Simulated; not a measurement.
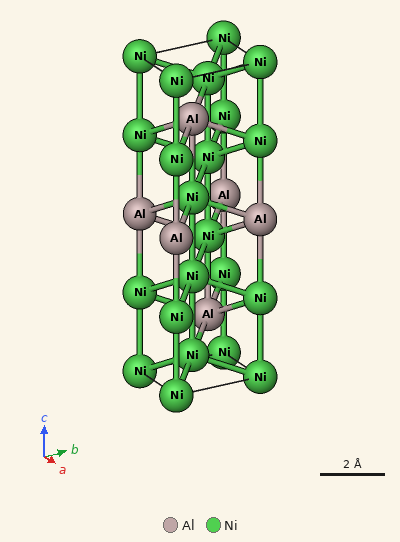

Figure 1. The input geometry (ball-and-stick view of the cell 3 times as large as that of the calculation, set on its symmetry axes, seen slightly off an axis).

AlNi3: single-point calculation

System: AlNi3 (R-3m, 4 atoms in the cell).
Method: DFT PBE, scalar-relativistic, plane waves, PAW, PAW set soft_1, no spin polarisation.

The structure derives from a Materials Project entry. Figures and captions count atoms from 1; the log counts them from 0 in places.

## Log
```
Engine: dft, aarch64-unknown-linux-gnu
Pseudopotentials: kind: paw
Pseudopotential: Al, paw, valence charge 3, recommended cutoff 420 eV (normal), [file]
Pseudopotential: Ni, paw, valence charge 18, recommended cutoff 420 eV (normal), [file]
Functional definition: PBE
  parameter kappa = 0.804
  parameter beta = 0.06672455060314922
  exchange = pbe_x(kappa = kappa, mu = beta*pi^2/3)
  correlation = pbe_c(beta = beta)
Crystal: 4 atoms, lattice volume = 44.396 Å³
Basis set: ecut = 520 eV, 1219 PW (Γ), exchange–correlation on 64×64×64 points (8 copies of the dense FFT grid, shifted against one another)
Bands: 35, of which v1, the nominal top of the filled ones, is band 29 counted from 1 (28 counted from 0)
Symmetry: 12 space group operations
Space group: R-3m (ITA 166), of the structure as read, at distance tolerance 3.5e-5 Å
k-points: 288 of 2744
Non-local potential: Al, projectors of the file, l = 0: 2, l = 1: 2, l = 2: 1
Non-local potential: Ni, projectors of the file, l = 0: 3, l = 1: 2, l = 2: 3, l = 3: 1
PAW form: soft (Blöchl's): semilocal exchange-correlation on the pseudo side does not see the compensation charge
PAW one-centre angular grid: Al, 110 points (default); XC on 64 Gauss nodes
PAW one-centre angular grid: Ni, 590 points (default); XC on 64 Gauss nodes
Initial density: superposition of atomic densities (chi_scale 0.1, normalization cell, long waves kept (reshape's long-wave potential 0.00 eV rms))
Initial wavefunctions: pseudopotential atomic-orbital guess
Functional: x = pbe(κ = 0.804, μ = 0.2195149727645171), c = pbe(β = 0.06672455060314922)
SCF iter   1: F=—  HF=-18058.634611 eV  |F-HF|=—  |Δ(HF+E_count)|=         —  Δρ=7.57e-2  dr2=2.20e0  ethr=3.10e-3  ⟨swp⟩=5.2  Hψ=39927  notcnv=0
preconditioner: auto → Kerker (q_TF=auto, 2.844 Å⁻¹)  [metal: Δε(μ)=0.016 eV  Ē_g=7.843 eV  σ=0.150 eV  W_gap=0.06  n_scr=14 (ndim 8)  ℏωp=32.0 eV  f_vac=0.000  D(μ)=2.19/eV (n_scr^D=14)]
SCF iter   2: F=—  HF=-18058.303902 eV  |F-HF|=—  |Δ(HF+E_count)|=   3.31e-1  Δρ=3.09e-2  dr2=5.99e-1  ethr=3.10e-3  ⟨swp⟩=2.1  Hψ=13815  notcnv=0  defer=383
SCF iter   3: F=—  HF=-18058.136486 eV  |F-HF|=—  |Δ(HF+E_count)|=   1.67e-1  Δρ=1.74e-2  dr2=1.82e-1  ethr=1.05e-3  ⟨swp⟩=2.0  Hψ=11756  notcnv=0  defer=383
SCF iter   4: F=—  HF=-18058.087496 eV  |F-HF|=—  |Δ(HF+E_count)|=   4.90e-2  Δρ=4.87e-3  dr2=8.42e-3  ethr=3.19e-4  ⟨swp⟩=2.0  Hψ=13959  notcnv=0  defer=370
SCF iter   5: F=—  HF=-18058.085586 eV  |F-HF|=—  |Δ(HF+E_count)|=   1.91e-3  Δρ=1.50e-3  dr2=1.08e-3  ethr=1.48e-5  ⟨swp⟩=2.4  Hψ=15921  notcnv=0  defer=366
SCF iter   6: F=—  HF=-18058.085526 eV  |F-HF|=—  |Δ(HF+E_count)|=   5.97e-5  Δρ=3.26e-4  dr2=3.09e-5  ethr=1.89e-6  ⟨swp⟩=2.0  Hψ=14357  notcnv=0  defer=366
SCF iter   7: F=—  HF=-18058.085497 eV  |F-HF|=—  |Δ(HF+E_count)|=   2.91e-5  Δρ=1.93e-4  dr2=1.10e-5  ethr=5.42e-8  ⟨swp⟩=2.0  Hψ=18042  notcnv=0  defer=366
SCF iter   8: F=—  HF=-18058.085496 eV  |F-HF|=—  |Δ(HF+E_count)|=   1.31e-6  Δρ=4.94e-5  dr2=8.55e-7  ethr=1.93e-8  ⟨swp⟩=1.7  Hψ=10472  notcnv=0  defer=366
SCF iter   9: F=-18058.085495 eV  HF=-18058.085496 eV  |F-HF|=4.49e-8  |Δ(HF+E_count)|=   1.05e-7  Δρ=1.14e-5  dr2=4.66e-8  ethr=1.75e-10  ⟨swp⟩=12.4  Hψ=76287  notcnv=0
SCF 1 converged in 9 iterations: F = -18058.085495 eV  dr2 = 4.66e-8
  greatest PAW one-centre occupation: 1.001 electrons in one spin orbital (limit 2), on the Ni atom at site 2 (counted from 0), in its partial waves of l = 1
```

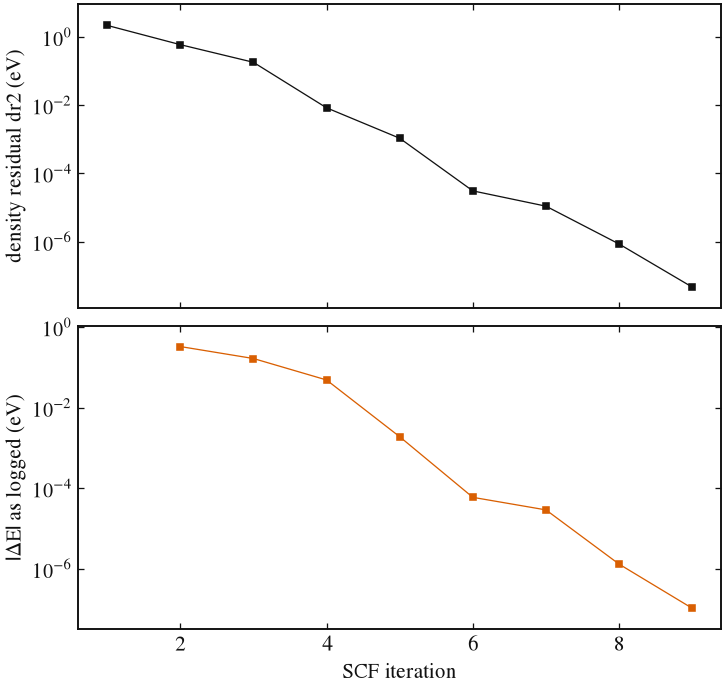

Figure 2. Convergence of the self-consistent field: density residual dr2 and size of the energy change against the SCF iteration. The residual falls at every step.

```
SCF converged after 9 iterations
Free energy (F): -18058.085495 eV
Harris-Foulkes:  -18058.085496 eV  (|F-HF|=4.49e-8)
Internal energy: -18058.053803 eV  (E = F + TS)
E sigma→0 (E₀):  -18058.069649 eV
Entropy (-TS):   -0.031692 eV (-7.923 meV/atom)
Fermi energy:    16.099490 eV
--- Per-component energies (eV) ---
  E_band       = -920.280786
  E_kinetic    = 1050.523232
  E_local      = -9807.587022  (includes V_loc(G=0)·N_el)
  E_nonlocal   = -339.691328
  E_hartree    = 5229.177689
  E_xc         = -378.879808
  E_vxc        = -469.501518  (∫ρ·V_xc dr)
  E_paw        = -5445.937132  (= ΣΔE_a)
  E_vpaw       = -1812.388775  (= ΣTr[D̂ρ^β])
  E_aug_tail   = 0.001198  (compensation charges beyond the density's cutoff)
  E_ewald      = -8365.660633
  E_smearing   = -0.031692  (= −TS)
  E_closure    = 0.000000  (closes the sum)
  Σ components = -18058.085495   (vs F -18058.085495, Δ=0.00e0)
--- Forces (eV/Å), atoms counted from 1 ---
  atom   1  Al     0.00000000    -0.00000000    -0.00000000
  atom   2  Ni    -0.04859941    -0.04859941    -0.04859941
  atom   3  Ni    -0.00000000    -0.00000000    -0.00000000
  atom   4  Ni     0.04859941     0.04859941     0.04859941
  max |Σ_I F_I| component: 5.55e-17 eV/Å
--- Stress (GPa, compression-positive) ---
        6.002780      -5.413461      -5.413461
       -5.413461       6.002780      -5.413461
       -5.413461      -5.413461       6.002780
  P = ⅓ Tr σ = 6.0028 GPa (60.028 kbar)
--- Band table (eV; the first three rows and the last of 288) ---
  k-point 0: bands = ["-86.9123", "-86.9039", "-86.6817", "-47.3458", "-47.3458", "-47.3407", "-47.3407", "-47.3114", "-47.2915", "-47.0884", "-47.0884", "-47.0681", "5.9153", "12.5193", "12.5193", "12.5370", "12.6872", "12.6872", "13.6878", "13.6878", "13.7778", "15.1505", "15.2089", "15.2089", "15.5413", "15.5413", "15.6085", "15.6085", "20.7798", "21.4917", "21.7770", "21.7770", "22.1142", "22.1142", "23.3554"]
  k-point 1: bands = ["-86.9122", "-86.9039", "-86.6817", "-47.3486", "-47.3471", "-47.3398", "-47.3379", "-47.3113", "-47.2917", "-47.0887", "-47.0882", "-47.0678", "5.9931", "12.4394", "12.4955", "12.6093", "12.6888", "12.7570", "13.6825", "13.6879", "13.7630", "15.1138", "15.1333", "15.1631", "15.5557", "15.5616", "15.5932", "15.6031", "20.5492", "20.7658", "21.4304", "21.8155", "22.2893", "22.4471", "23.6734"]
  k-point 2: bands = ["-86.9117", "-86.9042", "-86.6820", "-47.3520", "-47.3495", "-47.3381", "-47.3344", "-47.3110", "-47.2921", "-47.0895", "-47.0874", "-47.0672", "6.2251", "12.3873", "12.4803", "12.5044", "12.8270", "12.9039", "13.6568", "13.6690", "13.7207", "14.9394", "15.0202", "15.0498", "15.5471", "15.5591", "15.6030", "15.6160", "19.3885", "20.3329", "21.0287", "22.0830", "22.2643", "22.6087", "23.7566"]
  k-point 287: bands = ["-86.9082", "-86.9069", "-86.6828", "-47.3550", "-47.3550", "-47.3341", "-47.3341", "-47.3012", "-47.2979", "-47.0860", "-47.0860", "-47.0728", "8.7567", "9.4121", "12.6283", "12.6283", "13.3463", "13.3463", "13.5014", "13.7458", "13.7458", "14.3237", "14.3237", "14.4311", "15.5443", "15.5443", "15.6126", "15.6126", "15.9475", "20.7324", "20.7324", "21.1572", "21.1572", "22.1011", "24.6030"]
```

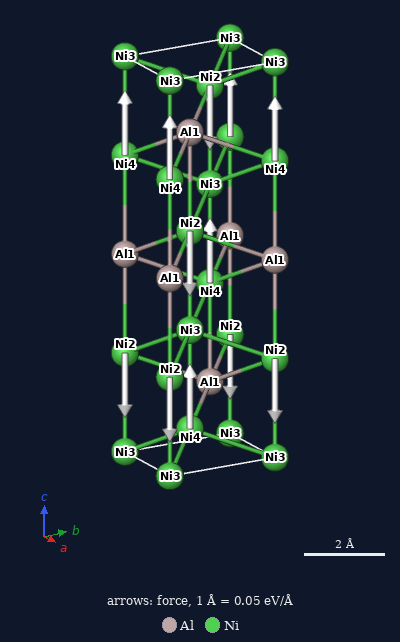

Figure 3. Forces on the atoms as white arrows (ball-and-stick view of the cell 3 times as large as that of the calculation, set on its symmetry axes, seen slightly off an axis; atoms are numbered from 1 in the order of the input). The largest act on Ni2, Ni4 (0.08 eV/Å). The geometry is not a stationary point of this energy.

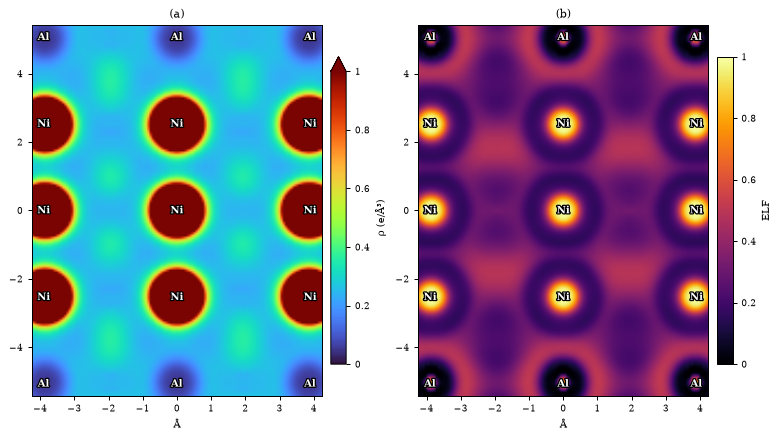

Figure 4. (a) valence charge density (pseudo); (b) electron localisation function on the (100) plane of the conventional cell. The section cuts through Al and Ni sites. Ni–Ni (2.53 Å): ρ at the midpoint is about 0.3 e/Å³; the ELF is about 0.25 at the midpoint (no shared electron pair). Al–Ni (2.53 Å): ρ at the midpoint is about 0.27 e/Å³; the ELF is about 0.35 at the midpoint, which marks metallic bonding. Away from the nuclei the density in this plane falls to 0.22 e/Å³ at its lowest. The strong features right at Ni lie inside the PAW spheres (semicore, d or f shells) and say nothing about bonding. The plotted fields are those of the smooth pseudo-waves, so they aren't physical inside the PAW spheres.

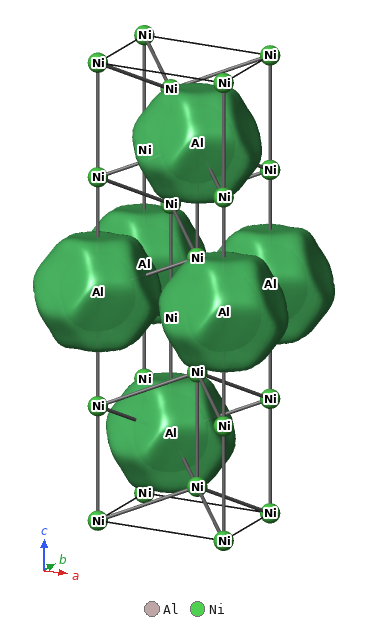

Figure 5. Isosurface of the electron localisation function at 0.4 (green), seen slightly off an axis. Only the valence region is drawn (cores and ρ < 0.01 e/Å³ removed). Sticks mark near contacts. The outline is the cell set on symmetry axes. Profiles from the grid: Ni–Ni (2.40 Å): the ELF is about 0.25 at the midpoint; no localised pair between them. Al–Ni (2.40 Å): the ELF is about 0.40 at the midpoint, which marks metallic bonding.

The run was set up as follows.

## Input file
```yaml
crystal:
  lattice:
    - [0.1147582, 2.8689550005, 2.8689550005]
    - [2.8689550005, 0.1147582, 2.8689550005]
    - [2.8689550005, 2.8689550005, 0.1147582]
  atoms:
    - { symbol: Al, position: [0.5, 0.5, 0.5] }
    - { symbol: Ni, position: [0.25, 0.25, 0.25] }
    - { symbol: Ni, position: [0.0, 0.0, 0.0] }
    - { symbol: Ni, position: [0.75, 0.75, 0.75] }
basis:
  ecutwfc: 520.0
kpoints:
  mp_grid: { grid: [14, 14, 14] }
hamiltonian:
  xc: pbe
  pseudopotentials: { kind: paw, paw: { folder: soft_1 } }
scf:
  occupations: { method: gaussian, width: 0.15 }
output:
  forces: true
  stress: true
  eigenvalues: true
  write_density: true
  write_potential: true
  elf: true
  volumetric_format: npy
```

Launched with:
```bash
dft run input.yaml --threads 4 --pin off --max-ram 8192MiB --backend cpu --events-out ev --progress --plain --runs-dir out
```

## Summary

```tsv
quantity	value
outcome	converged
space group (tolerance 0.01 Å)	R-3m (166)
electrons treated	57
free energy	−18058.0855 eV
Fermi energy	16.099 eV
gap on the k-point mesh	none (metallic)
pressure	6.00 GPa
largest force (length of the vector)	0.084 eV/Å
hardware	4 threads of Arm Neoverse N1, 98 GiB of memory available, shared host
wall time	21 s (CPU time 82 s)
peak memory	0.69 GiB
```

The run has no spin polarisation, so a magnetic state may lie lower. The cell is under a pressure of 6.0 GPa at this level, so it is not at its volume of zero pressure.
